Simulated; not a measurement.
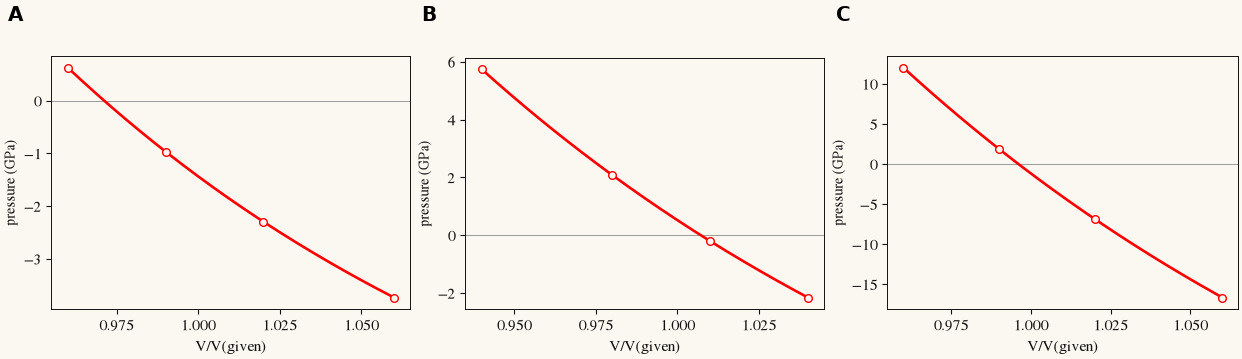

Each panel shows the pressure against V/V(given) for one of these solids: AlAs, F-43m (No. 216), 22.7 Å³/atom; CdCl₂, R-3m (No. 166), 24.9 Å³/atom; NbB₂, P6/mmm (No. 191), 9.1 Å³/atom.

Method: periodic Kohn-Sham DFT of a crystal at fixed atoms, scaled to the stated factor times the given cell; pressure positive in compression, energy less spherical unpolarised free atoms. Level: PBEsol.

### Match the panels to the solids.

A is CdCl₂ (pressure from −3.736 GPa to 0.628 GPa); B is AlAs (pressure from −2.161 GPa to 5.743 GPa); C is NbB₂ (pressure from −16.7 GPa to 12.0 GPa).

For CdCl₂, limits of the calculation: PAW files made with PBE; field gradient without spin-orbit coupling on heavy atoms; the atomic fractions, and in a volume scan the shape, are frozen while scaling, which makes layered, chain and framework solids too stiff.

For NbB₂, limits of the calculation: field gradient without spin-orbit coupling on heavy atoms; no gap: field gradients move with the k mesh; the atomic fractions, and in a volume scan the shape, are frozen while scaling, which makes layered, chain and framework solids too stiff.

Timing: 12 timed runs behind this (inputs of 2 to 3 atoms) needed 4.8 to 21 s of wall time each (median 6.2 s), on one thread of Arm Neoverse V1 or Intel Xeon Platinum 8488C (Sapphire Rapids). The hosts were shared, so the times are rough. The program was a development build.
